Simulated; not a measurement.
# Single-point calculation, with input and output: B₃₂N₃₃ (part 2 of 2)

The same run, continued: B₃₂N₃₃ (defect cell, 65 atoms in the cell); DFT PBE, scalar-relativistic, plane waves, PAW, spin-polarised; cutoff 420 eV, 3×3×3 k-mesh, Gaussian smearing of 0.05 eV, collinear spins. The structure derives from a Materials Project entry.

### Output, continued
```
--- Forces (eV/Å), atoms counted from 1 ---
  atom   1  B     -0.00106802     0.00435722    -0.00263469
  atom   2  B      0.01001816     0.00359349     0.00111879
  atom   3  B      0.00181496    -0.00159890    -0.00435232
  atom   4  B      0.00255563     0.00130803     0.00411958
  atom   5  B     -0.00048311     0.00699798     0.00382465
  atom   6  B     -0.01007570     0.00439544     0.00325223
  atom   7  B      0.02299548     0.01647024     0.01291754
  atom   8  B     -0.00215540    -0.00039693     0.00382071
  atom   9  B     -0.00009992    -0.00895044    -0.00094562
  atom  10  B     -0.00116124     0.00210018     0.00345823
  atom  11  B     -0.00015248    -0.00379262     0.00090464
  atom  12  B     -0.00127625    -0.00317903     0.00048666
  atom  13  B     -0.00244495    -0.00115864     0.00152331
  atom  14  B     -0.02545093     0.01827708    -0.00170726
  atom  15  B     -0.00273452     0.00266384    -0.00191463
  atom  16  B     -0.00636578    -0.00036686    -0.00093398
  atom  17  B     -0.00327681    -0.00493443    -0.00370388
  atom  18  B      0.00986710     0.00341232    -0.00175371
  atom  19  B     -0.00360434    -0.01007159    -0.00047757
  atom  20  B     -0.00161497    -0.00518543    -0.00215652
  atom  21  B      0.00019118    -0.00422894    -0.00145083
  atom  22  B     -0.00389146    -0.01726034    -0.00207781
  atom  23  B     -0.00030628     0.00269915    -0.00034527
  atom  24  B     -0.00017916    -0.00087319    -0.00278115
  atom  25  B     -0.00077222     0.03486627    -0.01645618
  atom  26  B      0.00144931    -0.00356743     0.00509255
  atom  27  B      0.00552887    -0.01709119    -0.00133188
  atom  28  B      0.00524443    -0.01177123    -0.00089246
  atom  29  B     -0.00765642     0.01331002     0.00403836
  atom  30  B      0.00183504     0.00007545     0.00508210
  atom  31  B      0.00694972     0.01086697     0.00408100
  atom  32  B      0.00572952    -0.03110960    -0.01564350
  atom  33  N     -0.00271963     0.01528223    -0.00047864
  atom  34  N     -0.00155804     0.00229873    -0.00239001
  atom  35  N      0.00411943    -0.01214571     0.00303600
  atom  36  N     -0.00141557    -0.00250700     0.00682646
  atom  37  N      0.00415227     0.01347235     0.00142912
  atom  38  N     -0.00035937     0.00271005     0.00020611
  atom  39  N      0.00266476     0.00280177    -0.00060771
  atom  40  N      0.00234174     0.00951160    -0.00944692
  atom  41  N      0.00006587    -0.00488479     0.00058213
  atom  42  N      0.00147280    -0.00141702    -0.00088166
  atom  43  N      0.00010045     0.00167777    -0.00215087
  atom  44  N      0.00351594    -0.00073264    -0.00103080
  atom  45  N     -0.00100020     0.00531851     0.00342260
  atom  46  N     -0.00140995     0.00155419     0.00251244
  atom  47  N      0.00280370    -0.00349821     0.00602271
  atom  48  N      0.00136224     0.00063289     0.00135962
  atom  49  N     -0.00510428    -0.01413292     0.00037386
  atom  50  N      0.00294962    -0.00076831    -0.00019714
  atom  51  N     -0.00818999    -0.02244764    -0.00906851
  atom  52  N     -0.00387845     0.00071083    -0.00011536
  atom  53  N      0.00247752    -0.00335658    -0.00322935
  atom  54  N      0.00075758     0.00024190     0.00084993
  atom  55  N     -0.00331629     0.01744945     0.00216851
  atom  56  N     -0.00049060     0.00491053    -0.00034574
  atom  57  N     -0.00076943     0.00898032     0.00278157
  atom  58  N      0.00020507    -0.00664999     0.00347668
  atom  59  N     -0.00055112     0.00131161     0.00025723
  atom  60  N      0.00648447    -0.01182336    -0.00125612
  atom  61  N     -0.00076433     0.00241064     0.00098794
  atom  62  N      0.00514696     0.00273901     0.00140117
  atom  63  N      0.00024006     0.00300588     0.00274612
  atom  64  N     -0.00027810     0.00220992    -0.00294993
  atom  65  N     -0.00846353    -0.01472145     0.00154765
  max |Σ_I F_I| component: 1.46e-6 eV/Å
--- Band table (eV; the first three rows and the last of 28) ---
  k-point 0 ↑: bands = ["-15.3849", "-12.9574", "-12.7070", "-12.0659", "-12.0426", "-11.9223", "-11.8831", "-11.8351", "-11.6517", "-11.6335", "-11.6144", "-11.5855", "-11.5541", "-11.5088", "-11.0574", "-10.3115", "-10.1768", "-10.1297", "-10.0785", "-10.0565", "-9.9763", "-9.9426", "-9.9163", "-9.8069", "-9.7988", "-9.7838", "-9.7740", "-9.7487", "-9.7439", "-9.6551", "-9.5859", "-9.5378", "-8.1246", "-4.6237", "-4.5861", "-4.3353", "-3.9979", "-3.9479", "-3.9014", "-3.4387", "-3.3506", "-3.0898", "-3.0753", "-3.0323", "-3.0259", "-2.6831", "-2.6738", "-2.6661", "-2.6525", "-2.6195", "-2.6056", "-2.0198", "-1.6844", "-1.5081", "-1.3389", "-1.3084", "-1.2829", "-1.2716", "-1.1494", "-0.9770", "-0.9757", "-0.9551", "-0.9063", "-0.8981", "-0.8327", "-0.7420", "-0.7149", "-0.5439", "-0.5159", "-0.4763", "-0.2592", "-0.1823", "-0.1808", "-0.1793", "-0.1246", "-0.1119", "0.0981", "0.2055", "0.3291", "0.4063", "0.4937", "0.5346", "0.5980", "0.6400", "0.6921", "0.7939", "0.8449", "0.8466", "0.9771", "1.0403", "1.2227", "1.3381", "1.4242", "1.4820", "1.5312", "1.5341", "1.5536", "1.6213", "1.6595", "1.7390", "1.7406", "1.9526", "1.9615", "1.9692", "2.0070", "2.0712", "2.0785", "2.2103", "2.8151", "2.8862", "2.9897", "3.0122", "3.0844", "3.2725", "3.2941", "3.4045", "3.4103", "3.4457", "3.6261", "3.6878", "3.8678", "4.0579", "4.1498", "4.1649", "4.2079", "4.2139", "4.2405", "4.3178", "4.4626", "4.6029", "4.7463", "8.6461", "9.1511", "9.2772", "9.4088", "10.0115", "10.0480", "10.0903", "10.2427", "10.2957", "10.4203", "10.4431", "10.4991", "10.6274", "10.6660", "10.6756", "10.7059", "10.7268", "11.0140", "11.7161", "12.3086", "12.3137", "12.3770", "12.3852"]
  k-point 1 ↑: bands = ["-15.3839", "-12.8822", "-12.5802", "-12.4584", "-12.2255", "-12.1990", "-11.9215", "-11.8498", "-11.8046", "-11.5010", "-11.2709", "-11.1120", "-11.1052", "-11.0424", "-10.8699", "-10.8003", "-10.5351", "-10.4673", "-10.4501", "-10.3341", "-10.1745", "-10.0208", "-9.9735", "-9.9332", "-9.7616", "-9.7585", "-9.6601", "-9.6330", "-9.6260", "-9.6160", "-9.2615", "-9.2314", "-8.1081", "-4.4339", "-4.4097", "-4.0285", "-3.7238", "-3.7082", "-3.6215", "-3.5789", "-3.5723", "-3.5020", "-3.3470", "-3.1836", "-3.1653", "-3.1133", "-3.0891", "-2.6037", "-2.5219", "-2.4085", "-2.0639", "-2.0023", "-1.9287", "-1.9140", "-1.8733", "-1.7582", "-1.5662", "-1.5114", "-1.5113", "-1.3068", "-1.0690", "-1.0586", "-0.9607", "-0.8056", "-0.6952", "-0.4196", "-0.3937", "-0.3429", "-0.2937", "-0.1757", "-0.0061", "0.0251", "0.1063", "0.1453", "0.1805", "0.2890", "0.3589", "0.4419", "0.4525", "0.4943", "0.5437", "0.6179", "0.6921", "0.7333", "0.7676", "0.8139", "0.8942", "0.9296", "0.9867", "1.0180", "1.1072", "1.1583", "1.2187", "1.2807", "1.3880", "1.4038", "1.4143", "1.6162", "1.6490", "1.6655", "1.9132", "2.0447", "2.0624", "2.0742", "2.1940", "2.2231", "2.3481", "2.3940", "2.6246", "2.6831", "2.7105", "2.9044", "2.9872", "3.0409", "3.1352", "3.2142", "3.2827", "3.3220", "3.3467", "3.5387", "3.5600", "3.8107", "4.0217", "4.1060", "4.1583", "4.2175", "4.2574", "4.4800", "4.6661", "4.8160", "4.9245", "8.7387", "9.4318", "9.5136", "9.5713", "9.7906", "9.8661", "9.9629", "10.0995", "10.1346", "10.2363", "10.2710", "10.4700", "10.4828", "10.5710", "11.1224", "11.1807", "11.4026", "11.5546", "11.7374", "11.7931", "11.9469", "12.2264", "12.3022"]
  k-point 2 ↑: bands = ["-15.3840", "-12.8676", "-12.5898", "-12.4812", "-12.2178", "-12.1751", "-11.9379", "-11.8404", "-11.8117", "-11.5135", "-11.2766", "-11.1221", "-11.0996", "-11.0336", "-10.8747", "-10.7954", "-10.5177", "-10.4642", "-10.4464", "-10.2796", "-10.1577", "-10.0209", "-10.0056", "-9.9979", "-9.7605", "-9.7468", "-9.6856", "-9.6585", "-9.6219", "-9.5831", "-9.2508", "-9.2248", "-8.1111", "-4.4775", "-4.3333", "-4.0033", "-3.7698", "-3.7059", "-3.6429", "-3.6132", "-3.5505", "-3.4900", "-3.3507", "-3.1951", "-3.1576", "-3.1153", "-3.0796", "-2.6004", "-2.4657", "-2.4087", "-2.1860", "-1.9633", "-1.9274", "-1.9080", "-1.8837", "-1.6581", "-1.6123", "-1.5362", "-1.4674", "-1.2345", "-1.0886", "-1.0505", "-0.9492", "-0.8878", "-0.7175", "-0.4864", "-0.4148", "-0.3324", "-0.3194", "-0.2766", "-0.0657", "0.0655", "0.1139", "0.1463", "0.1952", "0.2954", "0.3850", "0.4394", "0.4830", "0.5358", "0.5750", "0.6342", "0.6982", "0.7596", "0.8164", "0.8376", "0.8960", "0.9374", "0.9931", "1.0153", "1.0464", "1.1797", "1.2374", "1.2839", "1.3837", "1.4188", "1.5514", "1.5893", "1.6402", "1.6887", "1.8686", "1.9484", "2.0369", "2.0665", "2.1558", "2.2515", "2.3593", "2.3891", "2.6136", "2.6554", "2.7397", "2.8319", "2.9784", "3.0664", "3.1761", "3.2329", "3.3172", "3.3389", "3.4310", "3.4636", "3.5413", "3.7582", "3.9319", "4.1133", "4.1903", "4.2184", "4.3737", "4.4590", "4.6492", "4.7635", "4.9492", "8.7388", "9.4229", "9.5026", "9.6169", "9.7455", "9.8430", "9.9230", "10.0089", "10.1194", "10.2776", "10.3896", "10.4272", "10.4777", "10.7124", "11.0527", "11.2953", "11.4121", "11.5140", "11.6579", "11.8104", "12.0170", "12.1429", "12.3692"]
  k-point 13 ↓: bands = ["-15.0638", "-12.8324", "-12.6182", "-12.4792", "-12.2195", "-12.1573", "-11.9077", "-11.8106", "-11.7930", "-11.5130", "-11.2754", "-11.0956", "-11.0838", "-11.0216", "-10.8520", "-10.7624", "-10.5086", "-10.4704", "-10.4462", "-10.2636", "-10.1469", "-10.0032", "-9.9931", "-9.9873", "-9.7649", "-9.7468", "-9.6774", "-9.6399", "-9.5999", "-9.5709", "-9.2337", "-9.2021", "-7.6995", "-4.3761", "-4.2336", "-3.9865", "-3.7338", "-3.7199", "-3.6309", "-3.5915", "-3.5490", "-3.4870", "-3.3468", "-3.1913", "-3.1492", "-3.1111", "-3.0599", "-2.5699", "-2.4304", "-2.3931", "-2.1717", "-1.9420", "-1.9251", "-1.9058", "-1.8566", "-1.6513", "-1.5913", "-1.5221", "-1.4528", "-1.1931", "-1.0676", "-0.9458", "-0.8856", "-0.7598", "-0.5919", "-0.4700", "-0.3935", "-0.3178", "-0.2905", "-0.2354", "-0.0915", "0.0011", "0.0866", "0.0969", "0.1452", "0.1812", "0.2171", "0.3796", "0.4363", "0.4526", "0.5086", "0.6022", "0.6616", "0.6901", "0.7908", "0.8530", "0.9564", "0.9923", "1.0023", "1.1372", "1.2001", "1.2723", "1.2984", "1.3664", "1.4072", "1.4593", "1.5659", "1.6286", "1.6728", "1.7670", "1.8747", "2.0337", "2.0763", "2.1425", "2.3803", "2.4670", "2.5242", "2.6424", "2.6745", "2.7352", "2.7714", "2.8434", "2.8739", "2.9285", "3.0838", "3.1516", "3.3306", "3.4577", "3.4882", "3.5101", "3.6755", "3.8223", "3.9858", "4.0557", "4.1304", "4.2371", "4.3947", "4.4580", "4.5831", "5.0644", "5.9187", "8.8564", "9.4444", "9.6232", "9.7779", "9.8276", "9.8418", "9.9070", "10.0121", "10.1292", "10.1830", "10.3909", "10.5083", "10.6836", "10.9411", "11.1073", "11.2355", "11.4490", "11.6710", "11.7477", "11.8850", "11.9226", "12.0407", "12.1149"]
--- Löwdin populations: 65 sites ---
  site symbol       q [e]    m [muB]
     0      B      2.5973    -0.0000
     1      B      2.6224     0.0003
     2      B      2.6127     0.0008
     3      B      2.6133    -0.0003
     4      B      2.5973    -0.0000
     5      B      2.6224     0.0003
     6      B      2.5885     0.0139
     7      B      2.6035    -0.0000
     8      B      2.6102     0.0010
     9      B      2.5935    -0.0002
    10      B      2.6087     0.0032
    11      B      2.5929     0.0009
    12      B      2.6049     0.0011
    13      B      2.5887     0.0139
    14      B      2.6133    -0.0003
    15      B      2.5991     0.0008
    16      B      2.6127     0.0008
    17      B      2.5991     0.0008
    18      B      2.6062     0.0026
    19      B      2.6087     0.0032
    20      B      2.5928     0.0009
    21      B      2.6167     0.0067
    22      B      2.6077    -0.0002
    23      B      2.5965     0.0007
    24      B      2.6677    -0.0200
    25      B      2.6198    -0.0006
    26      B      2.6166     0.0067
    27      B      2.6061     0.0026
    28      B      2.6195     0.0014
    29      B      2.6049     0.0010
    30      B      2.6194     0.0014
    31      B      2.6373    -0.0175
    32      N      5.3470     0.0200
    33      N      5.3350     0.0029
    34      N      5.3423     0.0036
    35      N      5.3246     0.0784
    36      N      5.3469     0.0203
    37      N      5.3350     0.0029
    38      N      5.3326     0.0015
    39      N      5.1240     0.0087
    40      N      5.3383     0.0027
    41      N      5.3356     0.0000
    42      N      5.3405     0.0010
    43      N      5.3346     0.0016
    44      N      5.3325     0.0026
    45      N      5.3326     0.0016
    46      N      5.3239     0.0805
    47      N      5.3330     0.0048
    48      N      5.3423     0.0037
    49      N      5.3330     0.0046
    50      N      5.3279     0.0033
    51      N      5.3405     0.0010
    52      N      5.3346     0.0016
    53      N      5.3375     0.0013
    54      N      5.3437    -0.0016
    55      N      5.3418     0.0000
    56      N      5.3349     0.0037
    57      N      5.3520    -0.0002
    58      N      5.3375     0.0013
    59      N      5.3279     0.0033
    60      N      5.3338     0.0055
    61      N      5.3326     0.0025
    62      N      5.3338     0.0055
    63      N      5.3303     0.0001
    64      N      5.0542     0.7010
  spilling = 0.007292 (of n_electrons = 261.000000)
--- Band densities, each state counted as filled ---
  window                                       electrons  max residual (eV)  cut levels
  e_range: [-0.96, -0.35]            3.185185 + 2.814815             1.4e-6           0
  e_range: [0.35, 0.96]              0.000000 + 1.000000             1.3e-4           0
  e_range: [0.33, 0.53]              0.000000 + 1.000000             1.3e-4           0
  e_range: [3.16, 3.44]              1.000000 + 1.000000             1.5e-4           0
```

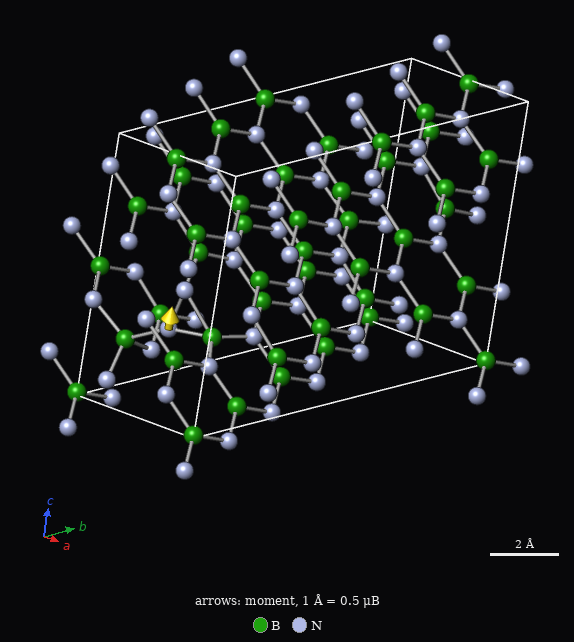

Fig. 1: Magnetic moments of the sites as yellow arrows (ball-and-stick view of the cell of the calculation, seen slightly off an axis; bonded neighbours outside the cell are drawn too); small moments hardly show. The run is collinear, so the axis drawn is arbitrary. Site moments: N65 (0.39 μB). They are counted near the atoms and needn't add up to the moment of the cell. Atoms are counted from 1 in the order of the input.

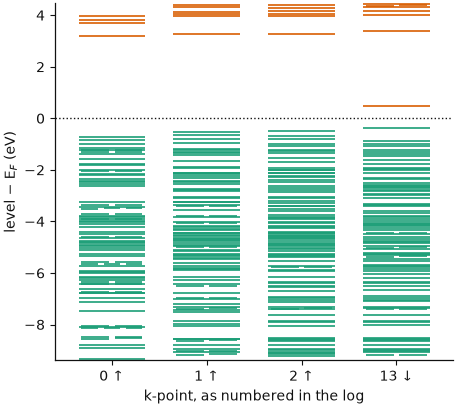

Fig. 2: Kohn–Sham levels near the Fermi level (dotted) at the few k-points that the log prints; levels within 0.02 eV of each other stand side by side. Among these points the highest filled and lowest empty levels are 0.85 eV apart; the gap on the full mesh, 0.73 eV, has an edge at a point that isn't printed.

### Results in brief

```json
{"quantity": "outcome", "value": "converged"}
{"quantity": "electrons treated", "value": "261"}
{"quantity": "free energy", "value": "−17735.8382 eV"}
{"quantity": "Fermi energy", "value": "5.453 eV"}
{"quantity": "gap on the k-point mesh", "value": "0.73 eV"}
{"quantity": "net moment of the cell", "value": "1.00 μB"}
{"quantity": "integrated absolute moment", "value": "1.10 μB"}
{"quantity": "largest force (length of the vector)", "value": "0.039 eV/Å"}
{"quantity": "hardware", "value": "4 threads of Arm Neoverse N1, 98 GiB of memory available, shared host"}
{"quantity": "wall time", "value": "4.3 min (CPU time 15 min)"}
{"quantity": "peak memory", "value": "2.9 GiB"}
```

### Notes

Notes on the run: no lower state was ruled out.
